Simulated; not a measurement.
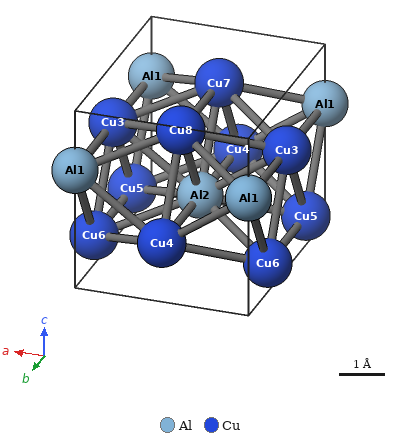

Fig. 1: The structure as given in the input (ball-and-stick view of the cell of the calculation, seen at an oblique angle; atoms are numbered from 1 in the order of the input). An atom can appear more than once, as a periodic image. Near neighbours in the periodic cell (some may lie outside the picture): Al has 12 Cu at 2.56 to 2.58 Å; Cu has 4 Al at 2.56 to 2.58 Å and 8 Cu at 2.55 to 2.59 Å.

# Single-point calculation, with input and output: AlCu$_{3}$

- system: AlCu$_{3}$ (Pmmn, 8 atoms in the cell)
- method: DFT PBEsol, scalar-relativistic, plane waves, PAW, no spin polarisation

The structure derives from a Materials Project entry. Figures and captions count atoms from 1; the log counts them from 0 in places.

## Output
```
Engine: dft, x86_64-unknown-linux-gnu
Pseudopotentials: kind: paw
Pseudopotential: Al, paw, valence charge 3, recommended cutoff 420 eV (normal), Al.paw
Pseudopotential: Cu, paw, valence charge 19, recommended cutoff 420 eV (normal), Cu.paw
Functional definition: PBEsol
  exchange = pbesol_x
  correlation = pbesol_c
Crystal: 8 atoms, lattice volume = 95.592 Å³
Basis set: ecut = 420 eV, 1859 PW (Γ), exchange–correlation on 60×72×60 points (8 copies of the dense FFT grid, shifted against one another)
Bands: 72, of which v1, the nominal top of the filled ones, is band 60 counted from 1 (59 counted from 0)
Symmetry: 8 space group operations
Space group: Pmmn (ITA 59), of the structure as read, at distance tolerance 4.6e-5 Å
k-points: 180 of 800
Non-local potential: Al, projectors of the file, l = 0: 2, l = 1: 2, l = 2: 1
Non-local potential: Cu, projectors of the file, l = 0: 3, l = 1: 2, l = 2: 3, l = 3: 1
PAW form: soft (Blöchl's): semilocal exchange-correlation on the pseudo side does not see the compensation charge
PAW frozen core: Al, regenerated for the run's functional, and the local potential with it (the file was generated under x = pbe(κ = 0.804, μ = 0.2195149727645171), c = pbe(β = 0.06672455060314922))
PAW frozen core: Cu, regenerated for the run's functional, and the local potential with it (the file was generated under x = pbe(κ = 0.804, μ = 0.2195149727645171), c = pbe(β = 0.06672455060314922))
PAW one-centre angular grid: Al, 110 points (default); XC on 64 Gauss nodes
PAW one-centre angular grid: Cu, 590 points (default); XC on 64 Gauss nodes
Initial density: superposition of atomic densities (neutral atoms: chi_scale 0, normalization atom), corrected by the library's trained network
Initial wavefunctions: pseudopotential atomic-orbital guess
Functional: x = pbesol(κ = 0.804, μ = 0.12345679012345678), c = pbesol(β = 0.046)
SCF iter   1: F=—  HF=-40583.407717 eV  |F-HF|=—  |Δ(HF+E_count)|=         —  Δρ=1.55e-2  dr2=1.15e-1  ethr=1.77e-3  ⟨swp⟩=5.3  Hψ=47041  notcnv=0  defer=123
preconditioner: auto → Kerker (q_TF=auto, 2.834 Å⁻¹)  [metal: Δε(μ)=0.004 eV  Ē_g=8.842 eV  σ=0.150 eV  W_gap=0.02  n_scr=34 (ndim 8)  ℏωp=32.2 eV  f_vac=0.000  D(μ)=2.56/eV (n_scr^D=18)]
SCF iter   2: F=—  HF=-40583.381637 eV  |F-HF|=—  |Δ(HF+E_count)|=   2.61e-2  Δρ=1.39e-3  dr2=1.41e-3  ethr=9.60e-5  ⟨swp⟩=2.0  Hψ=21779  notcnv=0  defer=302
SCF iter   3: F=—  HF=-40583.380420 eV  |F-HF|=—  |Δ(HF+E_count)|=   1.22e-3  Δρ=1.69e-3  dr2=1.71e-3  ethr=1.18e-6  ⟨swp⟩=2.0  Hψ=21847  notcnv=0  defer=302
SCF iter   4: F=—  HF=-40583.379890 eV  |F-HF|=—  |Δ(HF+E_count)|=   5.29e-4  Δρ=6.03e-4  dr2=2.60e-4  ethr=1.18e-6  ⟨swp⟩=2.8  Hψ=18648  notcnv=0  defer=302
SCF iter   5: F=—  HF=-40583.379820 eV  |F-HF|=—  |Δ(HF+E_count)|=   7.04e-5  Δρ=1.85e-4  dr2=3.76e-5  ethr=2.17e-7  ⟨swp⟩=2.2  Hψ=17552  notcnv=0  defer=302
SCF iter   6: F=—  HF=-40583.379765 eV  |F-HF|=—  |Δ(HF+E_count)|=   5.49e-5  Δρ=1.16e-4  dr2=8.79e-6  ethr=3.13e-8  ⟨swp⟩=2.0  Hψ=18597  notcnv=0  defer=302
SCF iter   7: F=—  HF=-40583.379762 eV  |F-HF|=—  |Δ(HF+E_count)|=   3.04e-6  Δρ=1.71e-5  dr2=3.67e-7  ethr=7.33e-9  ⟨swp⟩=2.0  Hψ=20986  notcnv=0  defer=302
SCF iter   8: F=-40583.379762 eV  HF=-40583.379762 eV  |F-HF|=7.74e-9  |Δ(HF+E_count)|=   8.30e-8  Δρ=4.96e-6  dr2=1.87e-8  ethr=8.33e-11  ⟨swp⟩=11.3  Hψ=87343  notcnv=0
SCF 1 converged in 8 iterations: F = -40583.379762 eV  dr2 = 1.87e-8
  greatest PAW one-centre occupation: 1.000 electrons in one spin orbital (limit 2), on the Cu atom at site 3 (counted from 0), in its partial waves of l = 0
```

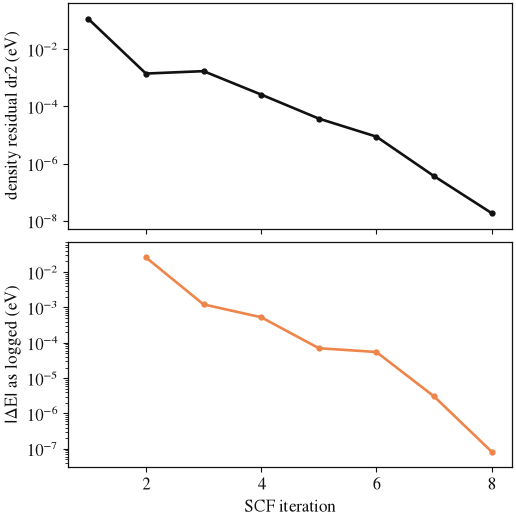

Fig. 2: Convergence of the self-consistent field: density residual dr2 and size of the energy change against the SCF iteration. The residual falls almost steadily, with no more than small rises.

```
SCF converged after 8 iterations
Free energy (F): -40583.379762 eV
Harris-Foulkes:  -40583.379762 eV  (|F-HF|=7.74e-9)
Internal energy: -40583.351278 eV  (E = F + TS)
E sigma→0 (E₀):  -40583.365520 eV
Entropy (-TS):   -0.028484 eV (-3.561 meV/atom)
Fermi energy:    15.417380 eV
--- Per-component energies (eV) ---
  E_band       = -2302.445904
  E_kinetic    = 1853.070077
  E_local      = -27790.898833  (includes V_loc(G=0)·N_el)
  E_nonlocal   = 2358.579006
  E_hartree    = 12360.942679
  E_xc         = -618.627415
  E_vxc        = -758.161935  (∫ρ·V_xc dr)
  E_paw        = -10658.204586  (= ΣΔE_a)
  E_vpaw       = -2686.915666  (= ΣTr[D̂ρ^β])
  E_aug_tail   = 0.001450  (compensation charges beyond the density's cutoff)
  E_ewald      = -18089.489147
  E_core_change = 1.275491  (= ΣΔE_core)
  E_smearing   = -0.028484  (= −TS)
  E_closure    = 0.000000  (closes the sum)
  Σ components = -40583.379762   (vs F -40583.379762, Δ=0.00e0)
--- Forces (eV/Å), atoms counted from 1 ---
  atom   1  Al     0.00000000     0.00000000     0.00457309
  atom   2  Al     0.00000000    -0.00000000    -0.00457309
  atom   3  Cu     0.00000000     0.00000000    -0.00067343
  atom   4  Cu     0.00000000    -0.00000000     0.00067343
  atom   5  Cu    -0.00000000     0.00037744     0.00066278
  atom   6  Cu     0.00000000    -0.00037744     0.00066278
  atom   7  Cu     0.00000000    -0.00037744    -0.00066278
  atom   8  Cu    -0.00000000     0.00037744    -0.00066278
  max |Σ_I F_I| component: 3.47e-18 eV/Å
--- Stress (GPa, compression-positive) ---
       -0.029845       0.000000       0.000000
        0.000000       0.256110       0.000000
        0.000000       0.000000      -0.246769
  P = ⅓ Tr σ = -0.0068 GPa (-0.068 kbar)
--- Band table (eV; the first three rows and the last of 180) ---
  k-point 0: bands = ["-97.4204", "-97.4172", "-97.4058", "-97.4045", "-97.4043", "-97.3998", "-54.9746", "-54.9733", "-54.9733", "-54.9645", "-54.9516", "-54.9508", "-54.9459", "-54.9428", "-54.9311", "-54.9287", "-54.9216", "-54.9167", "-54.9091", "-54.9015", "-54.8843", "-54.8772", "-54.8711", "-54.8701", "4.6855", "9.0470", "9.4953", "10.2023", "10.4533", "10.6127", "10.7335", "10.7676", "10.9206", "10.9378", "11.0135", "11.2261", "11.3787", "11.5233", "11.7017", "11.7634", "11.8226", "11.9988", "12.0265", "12.0797", "12.1604", "12.3731", "12.4862", "12.5421", "12.7003", "12.7386", "12.7807", "12.8822", "12.8984", "12.9132", "12.9865", "13.1531", "13.2503", "13.7876", "14.2147", "15.1079", "17.1221", "18.7014", "19.0754", "19.4231", "19.5570", "19.9008", "20.0193", "20.9008", "21.2234", "21.5895", "21.8840", "23.0525"]
  k-point 1: bands = ["-97.4203", "-97.4172", "-97.4061", "-97.4045", "-97.4042", "-97.3998", "-54.9760", "-54.9731", "-54.9730", "-54.9639", "-54.9513", "-54.9510", "-54.9459", "-54.9425", "-54.9308", "-54.9279", "-54.9216", "-54.9170", "-54.9091", "-54.9013", "-54.8848", "-54.8779", "-54.8711", "-54.8701", "4.7623", "9.0054", "9.5433", "9.9767", "10.4258", "10.6445", "10.7181", "10.8663", "10.9318", "10.9367", "11.0055", "11.2084", "11.3710", "11.5105", "11.7193", "11.7461", "11.8413", "12.0125", "12.0172", "12.0559", "12.2044", "12.3709", "12.3719", "12.4829", "12.5396", "12.6917", "12.7357", "12.9070", "12.9498", "12.9874", "13.1631", "13.2468", "13.3384", "13.4644", "14.2033", "15.7668", "17.1439", "17.8749", "18.1586", "19.8775", "19.9768", "20.2114", "20.2552", "20.7642", "21.1269", "21.5199", "21.7796", "23.6752"]
  k-point 2: bands = ["-97.4199", "-97.4172", "-97.4066", "-97.4045", "-97.4040", "-97.3998", "-54.9783", "-54.9735", "-54.9724", "-54.9623", "-54.9517", "-54.9508", "-54.9459", "-54.9416", "-54.9297", "-54.9259", "-54.9216", "-54.9177", "-54.9091", "-54.9006", "-54.8863", "-54.8796", "-54.8712", "-54.8700", "4.9910", "8.7330", "9.6629", "9.6816", "10.4003", "10.5597", "10.7774", "10.8478", "10.9141", "10.9779", "11.1665", "11.1820", "11.3397", "11.5041", "11.7145", "11.7593", "11.8482", "11.9823", "11.9945", "12.0600", "12.0653", "12.2971", "12.3726", "12.4698", "12.5348", "12.6659", "12.6677", "12.9145", "12.9286", "13.0100", "13.1893", "13.2120", "13.2331", "13.9417", "14.1741", "16.7748", "16.9079", "17.1632", "17.3458", "19.1714", "20.2017", "20.2096", "20.4723", "20.8217", "21.1267", "22.3452", "22.5590", "24.3511"]
  k-point 179: bands = ["-97.4172", "-97.4172", "-97.4045", "-97.4045", "-97.4043", "-97.4043", "-54.9878", "-54.9878", "-54.9508", "-54.9508", "-54.9463", "-54.9463", "-54.9364", "-54.9364", "-54.9295", "-54.9295", "-54.9203", "-54.9203", "-54.9056", "-54.9056", "-54.8874", "-54.8874", "-54.8802", "-54.8802", "8.7679", "8.7679", "9.3363", "9.3363", "9.6615", "9.6615", "10.1213", "10.1213", "11.1461", "11.1461", "11.2607", "11.2607", "11.4614", "11.4614", "11.6815", "11.6815", "11.7462", "11.7462", "11.9544", "11.9544", "12.1156", "12.1156", "12.3843", "12.3843", "12.3873", "12.3873", "12.9898", "12.9898", "13.0739", "13.0739", "13.0756", "13.0756", "13.1754", "13.1754", "13.4513", "13.4513", "13.5455", "13.5455", "22.1875", "22.1875", "22.6678", "22.6678", "23.1939", "23.1939", "23.3746", "23.3746", "25.1751", "25.1751"]
```

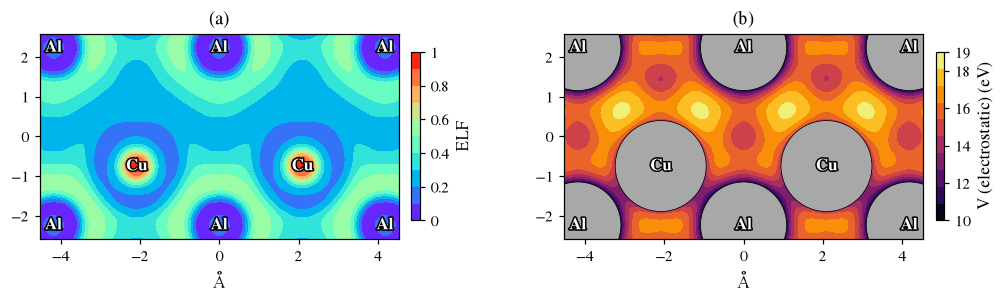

Fig. 3: (a) ELF; (b) electrostatic potential (local pseudopotential plus Hartree) felt by an electron on the (010) plane of the conventional cell. Grey discs, where drawn, cover atomic cores. The section cuts through Al and Cu sites. The strong features right at Cu lie inside the PAW spheres (semicore, d or f shells) and say nothing about bonding. Outside the cores the potential energy rises away from the atoms and is highest about 1.7 Å from the nearest atoms; outside the discs it spans about 8 eV, and its zero is arbitrary. The plotted fields are those of the smooth pseudo-waves, so they aren't physical inside the PAW spheres.

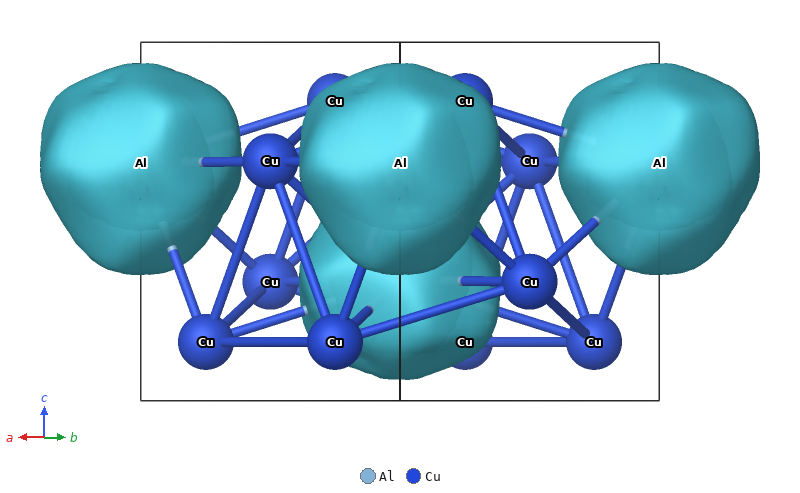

Fig. 4: Isosurface of the electron localisation function at 0.45 (cyan), seen along [110]. Only the valence region is drawn (cores and ρ < 0.01 e/Å³ removed). Sticks mark near contacts. The outline is the cell set on symmetry axes. Values along some short contacts: Cu–Cu (2.55 Å): the ELF is about 0.25 at the midpoint (no shared electron pair). Al–Cu (2.56 Å): the ELF is about 0.40 at the midpoint (nearly free electrons, as in a simple metal).

The run was set up as follows.

## Input file
```yaml
crystal:
  lattice:
    - [4.1756408327, 0.0, 0.0]
    - [0.0, 5.1183211522, 0.0]
    - [0.0, 0.0, 4.4727201824]
  atoms:
    - { symbol: Al, position: [0.0, 0.0, 0.664228416] }
    - { symbol: Al, position: [0.5, 0.5, 0.335771584] }
    - { symbol: Cu, position: [0.0, 0.5, 0.6680840759] }
    - { symbol: Cu, position: [0.5, 0.0, 0.3319159241] }
    - { symbol: Cu, position: [0.0, 0.251018889, 0.1639074279] }
    - { symbol: Cu, position: [0.0, 0.748981111, 0.1639074279] }
    - { symbol: Cu, position: [0.5, 0.248981111, 0.8360925721] }
    - { symbol: Cu, position: [0.5, 0.751018889, 0.8360925721] }
basis:
  ecutwfc: 420
kpoints:
  mp_grid: { grid: [10, 8, 10] }
hamiltonian:
  xc: pbesol
scf:
  occupations: { method: gaussian, width: 0.15 }
output:
  forces: true
  stress: true
  eigenvalues: true
  write_density: true
  write_potential: true
  elf: true
  volumetric_format: npy
```

Run as:
```bash
dft run input.yaml --threads 2 --pin off --max-ram 5120MiB --backend cpu --events-out ev --progress --plain --runs-dir out
```

## Summary

```json
{"quantity": "outcome", "value": "converged"}
{"quantity": "space group (tolerance 0.01 Å)", "value": "Pmmn (59)"}
{"quantity": "electrons treated", "value": "120"}
{"quantity": "free energy", "value": "−40583.3798 eV"}
{"quantity": "Fermi energy", "value": "15.417 eV"}
{"quantity": "gap on the k-point mesh", "value": "none (metallic)"}
{"quantity": "pressure", "value": "−0.01 GPa"}
{"quantity": "largest force (length of the vector)", "value": "0.005 eV/Å"}
{"quantity": "hardware", "value": "2 threads of Intel Xeon @ 2.90GHz (Ice Lake), 32 GiB of memory available, shared host"}
{"quantity": "wall time", "value": "60 s (CPU time 2 min)"}
{"quantity": "peak memory", "value": "1.1 GiB"}
```
